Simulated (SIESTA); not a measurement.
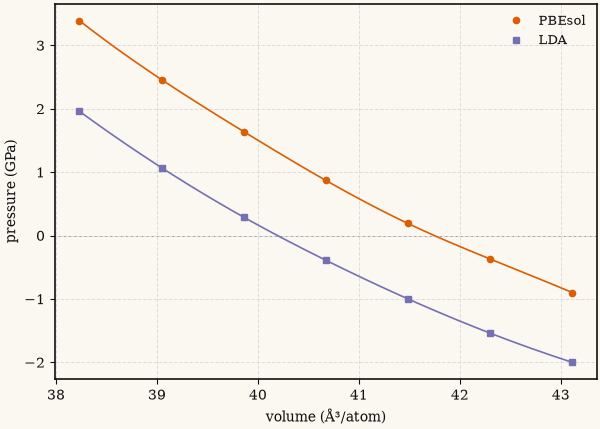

The picture above shows the pressure against volume, with one curve for each functional, for Pb (space group Fd-3m).

Method: DFT in numerical atomic orbitals with pseudopotentials, no spin polarisation; energies at scaled volumes of the given cell, shape and fractions fixed, counted from the fit's minimum, third-order Birch-Murnaghan fit (SIESTA 5.4.2). All runs: no spin polarisation.

| setting | value |
| --- | --- |
| k mesh | 7×7×7 |
| occupations | Fermi–Dirac |
| smearing width | 0.05 eV |
| potentials | PseudoDojo 0.4 standard, converted to PSML, two zetas on semicore shells |

Order the curves by fitted equilibrium volume, smallest first.

Answer. LDA 40.191, PBEsol 41.731 Å³/atom.

Order the curves by fitted bulk modulus, smallest first.

Answer. PBEsol 31.3, LDA 34.3 GPa.

For PBEsol: what does the pressure do across the range?

Answer. It falls from 3.39 GPa at volume 38.23 Å³/atom to −0.90 GPa at 43.11 Å³/atom, and changes sign near 41.76 Å³/atom.

For LDA: how does the pressure vary with volume?

Answer. It falls from 1.96 GPa at volume 38.23 Å³/atom to −2.00 GPa at 43.11 Å³/atom, and changes sign near 40.21 Å³/atom.

Caveats: mulliken charges mean little with such far-reaching orbitals; spin-orbit coupling left out, heavy elements.

Wall-clock times with 2 atoms in the input: PBEsol single point (7 runs), 24 to 30 s each; LDA single point (7 runs), 26 to 31 s each; PBEsol equation of state, 3.2 min; LDA equation of state, 3.3 min. They ran on one thread of Arm Neoverse V1 or Intel Xeon Platinum 8488C (Sapphire Rapids). Each time covers all that its run computed. The hosts were shared with other jobs.
